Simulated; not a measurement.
Run report: HfTi7Al8, geometry relaxation (part 2 of 2)

HfTi7Al8 (defect cell, 16 atoms in the cell); DFT PBE, scalar-relativistic, plane waves, PAW, no spin polarisation; cutoff 420 eV, 7×7×7 k-mesh, Gaussian smearing of 0.1 eV. The structure derives from a Materials Project entry. It belongs to a series of runs on one base structure; here: Hf on a Ti site (d), charge +0, atoms relaxed at the host's cell.

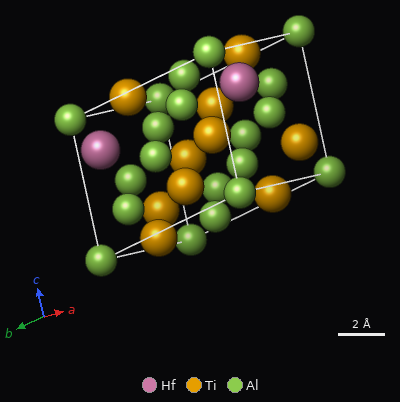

The geometry at step 3 of the log (spheres-only view of the cell of the calculation, seen at an oblique angle).

## Output, continued
```
  k-point 1: bands = ["-49.5266", "-44.7483", "-44.7069", "-44.7007", "-44.7004", "-44.6916", "-44.6809", "-44.6442", "-21.1788", "-21.1786", "-21.1546", "-21.1243", "-21.1190", "-21.1100", "-21.1093", "-21.1064", "-21.1015", "-21.0965", "-21.0526", "-20.9913", "-20.9838", "-20.9495", "-20.9367", "-20.8849", "-20.8785", "-20.7664", "-20.7659", "-20.6999", "-20.6997", "-18.3815", "-18.2079", "-18.2079", "0.4594", "0.4631", "0.4631", "0.4726", "0.4957", "0.5167", "0.5167", "2.7773", "5.4275", "5.8917", "5.9824", "6.4367", "6.6659", "6.7260", "7.8183", "7.8596", "8.3788", "8.4593", "8.8201", "8.9983", "9.2612", "9.6505", "10.0751", "10.0786", "10.5912", "10.7814", "10.9382", "10.9853", "11.0209", "11.0550", "11.5059", "11.5226", "11.5469", "11.5576", "11.6400", "12.0854", "12.2057", "12.2917", "12.4420", "12.4468", "12.7091", "12.7413", "12.8310", "12.9073", "12.9721", "13.5242", "13.5395", "13.6036", "13.6115", "13.6820", "13.7364"]
  k-point 2: bands = ["-49.5266", "-44.7454", "-44.7156", "-44.7007", "-44.7005", "-44.6911", "-44.6723", "-44.6474", "-21.1626", "-21.1620", "-21.1540", "-21.1309", "-21.1170", "-21.1082", "-21.1076", "-21.1051", "-21.1014", "-21.0864", "-21.0570", "-21.0385", "-21.0330", "-20.9554", "-20.9448", "-20.8368", "-20.8296", "-20.7636", "-20.7619", "-20.7163", "-20.7158", "-18.3815", "-18.2080", "-18.2079", "0.4594", "0.4631", "0.4631", "0.4727", "0.4957", "0.5166", "0.5167", "3.0709", "4.8047", "5.8583", "5.8860", "6.2550", "6.3187", "6.9073", "8.2642", "8.3362", "8.4953", "8.5034", "9.1501", "9.2772", "9.3022", "9.6123", "10.0078", "10.1942", "10.2099", "10.5156", "10.6063", "10.6241", "10.6543", "11.0356", "11.5352", "11.5647", "11.5805", "11.6724", "11.6917", "12.1880", "12.2177", "12.2670", "12.3935", "12.4135", "12.7093", "12.7738", "12.8059", "13.1054", "13.3155", "13.4947", "13.5641", "13.7221", "13.7835", "13.8099", "13.9104"]
  k-point 39: bands = ["-49.5266", "-44.7489", "-44.7012", "-44.7012", "-44.7000", "-44.6928", "-44.6862", "-44.6427", "-21.1822", "-21.1822", "-21.1678", "-21.1171", "-21.1101", "-21.1101", "-21.1076", "-21.1076", "-21.1051", "-21.0902", "-21.0593", "-20.9525", "-20.9484", "-20.9374", "-20.9339", "-20.9268", "-20.9268", "-20.7678", "-20.7678", "-20.6936", "-20.6936", "-18.3814", "-18.2080", "-18.2080", "0.4593", "0.4630", "0.4630", "0.4728", "0.4956", "0.5167", "0.5167", "4.0920", "5.0126", "5.0219", "5.1545", "5.1545", "6.6084", "6.7942", "6.7942", "8.6910", "8.7344", "9.1100", "9.5080", "9.5080", "10.5286", "10.5387", "10.5616", "10.5616", "10.6411", "10.7103", "10.7103", "10.7516", "11.0543", "11.0886", "11.1236", "11.1236", "11.1397", "11.5680", "11.6112", "11.6623", "11.6623", "12.4379", "12.6673", "12.6869", "12.7886", "12.7886", "13.2564", "13.3160", "13.4451", "13.4451", "13.4751", "13.5222", "13.6016", "13.6043", "13.7445"]
--- Relaxed structure (4 steps of the walk, 4 accepted, 0 SCFs on fresh bases) ---
  F+E_penalty+E_count = -37525.32059839 eV   max|allowed force component| = 1.470e-2 eV/Å
  atoms:
    - { symbol: Hf, position: [0.25, 0.0, 0.75] }
    - { symbol: Ti, position: [0.7560985783148153, 0.25304928915740765, 0.003049289157407653] }
    - { symbol: Ti, position: [0.25, 0.2530492891574076, 0.4969507108425924] }
    - { symbol: Ti, position: [0.25, 0.7469507108425923, 0.003049289157407653] }
    - { symbol: Ti, position: [0.75, 0.0, 0.25] }
    - { symbol: Ti, position: [0.75, 0.5, 0.75] }
    - { symbol: Ti, position: [0.25, 0.5, 0.25] }
    - { symbol: Ti, position: [0.7439014216851847, 0.7469507108425923, 0.49695071084259235] }
    - { symbol: Al, position: [-0.0031164670198037866, -0.0017841590901621054, 0.001332307929641682] }
    - { symbol: Al, position: [0.5031164670198037, 0.2513323079296417, 0.25444877494944546] }
    - { symbol: Al, position: [-0.0031164670198037875, 0.2513323079296417, 0.7482158409098378] }
    - { symbol: Al, position: [-0.0031164670198037875, 0.7486676920703583, 0.24555122505055454] }
    - { symbol: Al, position: [0.5031164670198037, 0.0017841590901620718, 0.4986676920703583] }
    - { symbol: Al, position: [0.5031164670198037, 0.5044487749494454, 0.0013323079296416822] }
    - { symbol: Al, position: [-0.0031164670198037866, 0.49555122505055454, 0.4986676920703583] }
    - { symbol: Al, position: [0.5031164670198037, 0.7486676920703583, 0.7517841590901622] }
```

## Trajectory as extended XYZ (Å, eV, eV/Å), 4 frames, from step=1 to step=4
```
16
Lattice="0.0000 -5.6433 4.0783 -5.6433 0.0000 -4.0783 5.6433 0.0000 -4.0783" Properties=species:S:1:pos:R:3:forces:R:3 step=1 energy=-37525.26225
Hf    4.2325   -1.4108   -2.0391    0.0000   0.0000   0.0000
Ti   -1.4108   -4.2325    2.0391    0.0000  -0.3956   0.0000
Ti    1.4108   -1.4108   -2.0391   -0.3956   0.0000   0.0000
Ti   -4.2325   -1.4108   -2.0391    0.3956   0.0000   0.0000
Ti    1.4108   -4.2325    2.0391    0.0000   0.0000   0.0000
Ti    1.4108   -4.2325   -2.0391    0.0000   0.0000   0.0000
Ti   -1.4108   -1.4108   -2.0391    0.0000   0.0000   0.0000
Ti   -1.4108   -4.2325   -2.0391    0.0000   0.3956   0.0000
Al    0.0000    0.0000    0.0000    0.1696   0.1696  -0.1900
Al    0.0000   -2.8216    0.0000    0.1696  -0.1696  -0.1900
Al    2.8216    0.0000   -4.0783   -0.1696   0.1696  -0.1900
Al   -2.8216    0.0000   -4.0783   -0.1696   0.1696   0.1900
Al    2.8216   -2.8216    0.0000   -0.1696  -0.1696   0.1900
Al   -2.8216   -2.8216    0.0000   -0.1696  -0.1696  -0.1900
Al    0.0000    0.0000   -4.0783    0.1696   0.1696   0.1900
Al    0.0000   -2.8216   -4.0783    0.1696  -0.1696   0.1900
16
Lattice="0.0000 -5.6433 4.0783 -5.6433 0.0000 -4.0783 5.6433 0.0000 -4.0783" Properties=species:S:1:pos:R:3:forces:R:3 step=2 energy=-37525.27746
Hf    4.2325   -1.4108   -2.0391    0.0000   0.0000   0.0000
Ti   -1.4108   -4.3012    2.0391    0.0000   0.4127   0.0000
Ti    1.3421   -1.4108   -2.0391    0.4127   0.0000   0.0000
Ti   -4.1637   -1.4108   -2.0391   -0.4127   0.0000   0.0000
Ti    1.4108   -4.2325    2.0391    0.0000   0.0000   0.0000
Ti    1.4108   -4.2325   -2.0391    0.0000   0.0000   0.0000
Ti   -1.4108   -1.4108   -2.0391    0.0000   0.0000   0.0000
Ti   -1.4108   -4.1637   -2.0391    0.0000  -0.4127   0.0000
Al    0.0243    0.0243   -0.0227   -0.0606  -0.0606   0.2190
Al    0.0243   -2.8459   -0.0227   -0.0606   0.0606   0.2190
Al    2.7974    0.0243   -4.1010    0.0606  -0.0606   0.2190
Al   -2.8459    0.0243   -4.0555    0.0606  -0.0606  -0.2190
Al    2.7974   -2.8459    0.0227    0.0606   0.0606  -0.2190
Al   -2.8459   -2.8459   -0.0227    0.0606   0.0606   0.2190
Al    0.0243    0.0243   -4.0555   -0.0606  -0.0606  -0.2190
Al    0.0243   -2.8459   -4.0555   -0.0606   0.0606  -0.2190
16
Lattice="0.0000 -5.6433 4.0783 -5.6433 0.0000 -4.0783 5.6433 0.0000 -4.0783" Properties=species:S:1:pos:R:3:forces:R:3 step=3 energy=-37525.32059
Hf    4.2325   -1.4108   -2.0391    0.0000   0.0000   0.0000
Ti   -1.4108   -4.2669    2.0391    0.0000   0.0095   0.0000
Ti    1.3764   -1.4108   -2.0391    0.0095   0.0000   0.0000
Ti   -4.1980   -1.4108   -2.0391   -0.0095   0.0000   0.0000
Ti    1.4108   -4.2325    2.0391    0.0000   0.0000   0.0000
Ti    1.4108   -4.2325   -2.0391    0.0000   0.0000   0.0000
Ti   -1.4108   -1.4108   -2.0391    0.0000   0.0000   0.0000
Ti   -1.4108   -4.1980   -2.0391    0.0000  -0.0095   0.0000
Al    0.0176    0.0176   -0.0109    0.0024   0.0024   0.0153
Al    0.0176   -2.8392   -0.0109    0.0024  -0.0024   0.0153
Al    2.8041    0.0176   -4.0891   -0.0024   0.0024   0.0153
Al   -2.8392    0.0176   -4.0674   -0.0024   0.0024  -0.0153
Al    2.8041   -2.8392    0.0109   -0.0024  -0.0024  -0.0153
Al   -2.8392   -2.8392   -0.0109   -0.0024  -0.0024   0.0153
Al    0.0176    0.0176   -4.0674    0.0024   0.0024  -0.0153
Al    0.0176   -2.8392   -4.0674    0.0024  -0.0024  -0.0153
16
Lattice="0.0000 -5.6433 4.0783 -5.6433 0.0000 -4.0783 5.6433 0.0000 -4.0783" Properties=species:S:1:pos:R:3:forces:R:3 step=4 energy=-37525.32060
Hf    4.2325   -1.4108   -2.0391    0.0000   0.0000   0.0000
Ti   -1.4108   -4.2669    2.0391    0.0000   0.0079   0.0000
Ti    1.3764   -1.4108   -2.0391    0.0079   0.0000   0.0000
Ti   -4.1980   -1.4108   -2.0391   -0.0079   0.0000   0.0000
Ti    1.4108   -4.2325    2.0391    0.0000   0.0000   0.0000
Ti    1.4108   -4.2325   -2.0391    0.0000   0.0000   0.0000
Ti   -1.4108   -1.4108   -2.0391    0.0000   0.0000   0.0000
Ti   -1.4108   -4.1980   -2.0391    0.0000  -0.0079   0.0000
Al    0.0176    0.0176   -0.0109    0.0026   0.0026   0.0147
Al    0.0176   -2.8392   -0.0109    0.0026  -0.0026   0.0147
Al    2.8041    0.0176   -4.0891   -0.0026   0.0026   0.0147
Al   -2.8392    0.0176   -4.0674   -0.0026   0.0026  -0.0147
Al    2.8041   -2.8392    0.0109   -0.0026  -0.0026  -0.0147
Al   -2.8392   -2.8392   -0.0109   -0.0026  -0.0026   0.0147
Al    0.0176    0.0176   -4.0674    0.0026   0.0026  -0.0147
Al    0.0176   -2.8392   -4.0674    0.0026  -0.0026  -0.0147
```

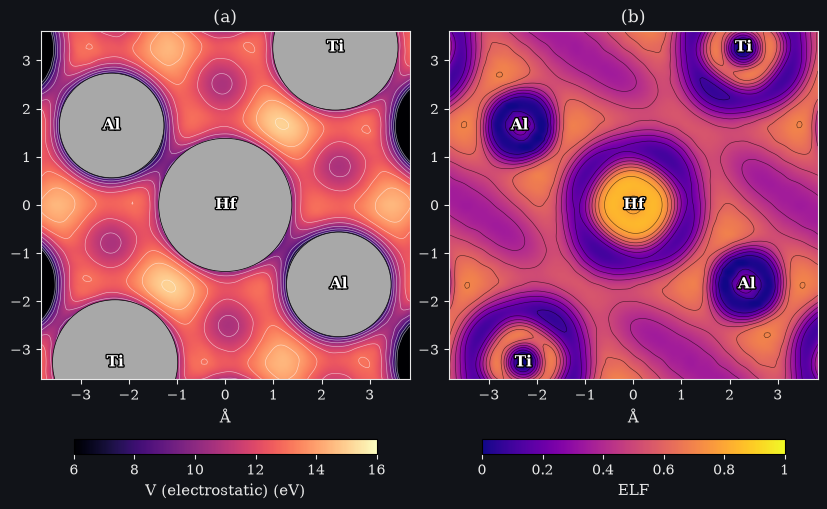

(a) electrostatic potential energy of an electron; (b) electron localisation function on the (001) plane of the calculation cell. Grey discs, where drawn, cover atomic cores. The section cuts through Hf, Ti and Al sites. Hf–Al (2.88 Å): the ELF is about 0.30 at the midpoint (no localised pair between them). The strong features right at Hf and Ti lie inside the PAW spheres (semicore, d or f shells) and say nothing about bonding. Outside the cores the potential energy rises away from the atoms and is highest about 1.9 Å from the nearest atoms; outside the discs it spans about 8 eV, and its zero is arbitrary. The plotted fields are those of the smooth pseudo-waves, so they aren't physical inside the PAW spheres.

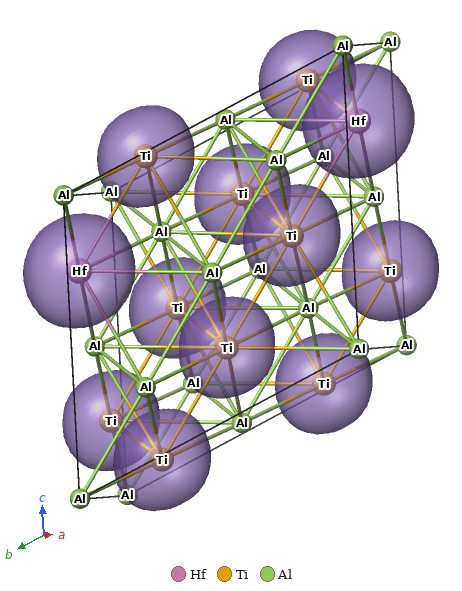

Isosurface of the valence pseudo-density at 0.3 e/Å³ (purple), seen at an oblique angle. Sticks mark near contacts. The outline is the calculation cell. At this value the density breaks into separate islands; it holds about 65 % of the electrons treated as valence (semicore included). It is pinched off along the Al–Al (2.79 Å), Ti–Ti (2.79 Å), Ti–Al (2.83 Å) and Hf–Ti (2.86 Å) contacts. On the grid the lowest density along these lines, outside the cores, is 0.23 e/Å³ (Al–Al, 2.79 Å), 0.24 e/Å³ (Ti–Ti, 2.79 Å), 0.21 e/Å³ (Ti–Al, 2.83 Å) and 0.26 e/Å³ (Hf–Ti, 2.86 Å).

This output came from the following input.

## Input file
```yaml
crystal:
  lattice:
    - [0.0, -5.6432814777, 4.0782742132]
    - [-5.6432814777, 0.0, -4.0782742132]
    - [5.6432814777, 0.0, -4.0782742132]
  atoms:
    - { symbol: Hf, position: [0.25, 0.0, 0.75] }
    - { symbol: Ti, position: [0.75, 0.25, 0.0] }
    - { symbol: Ti, position: [0.25, 0.25, 0.5] }
    - { symbol: Ti, position: [0.25, 0.75, 0.0] }
    - { symbol: Ti, position: [0.75, 0.0, 0.25] }
    - { symbol: Ti, position: [0.75, 0.5, 0.75] }
    - { symbol: Ti, position: [0.25, 0.5, 0.25] }
    - { symbol: Ti, position: [0.75, 0.75, 0.5] }
    - { symbol: Al, position: [0.0, 0.0, 0.0] }
    - { symbol: Al, position: [0.5, 0.25, 0.25] }
    - { symbol: Al, position: [0.0, 0.25, 0.75] }
    - { symbol: Al, position: [0.0, 0.75, 0.25] }
    - { symbol: Al, position: [0.5, 0.0, 0.5] }
    - { symbol: Al, position: [0.5, 0.5, 0.0] }
    - { symbol: Al, position: [0.0, 0.5, 0.5] }
    - { symbol: Al, position: [0.5, 0.75, 0.75] }
basis:
  ecutwfc: 420
  xc_grid: 2
kpoints:
  mp_grid: { grid: [7, 7, 7], shift: [0.0, 0.0, 0.0] }
hamiltonian:
  xc: pbe
scf:
  occupations: { method: gaussian, width: 0.1 }
output:
  forces: true
  stress: false
  eigenvalues: true
  write_density: true
  write_potential: true
  elf: true
  volumetric_format: npy
relax:
  adjacent_minimum: "off"
  f_tol: 0.025
  max_steps: 45
```

Launched with:
```bash
dft run input.yaml --threads 4 --pin off --max-ram 10240MiB --backend cpu --events-out ev --progress --plain --runs-dir out
```

## Summary

| quantity | value |
| --- | --- |
| outcome | converged |
| electrons treated | 134 |
| free energy | −37525.3206 eV |
| Fermi energy | 11.815 eV |
| gap on the k-point mesh | none (metallic) |
| final volume | 259.76 Å³ |
| largest force (length of the vector) at the end | 0.015 eV/Å |
| hardware | 4 threads of Intel Xeon @ 2.70GHz, 189 GiB of memory available, shared host |
| wall time | 1.8 min (CPU time 6.9 min) |
| peak memory | 1.3 GiB |

## Remarks

Spin–orbit coupling is left out, which matters for Hf.
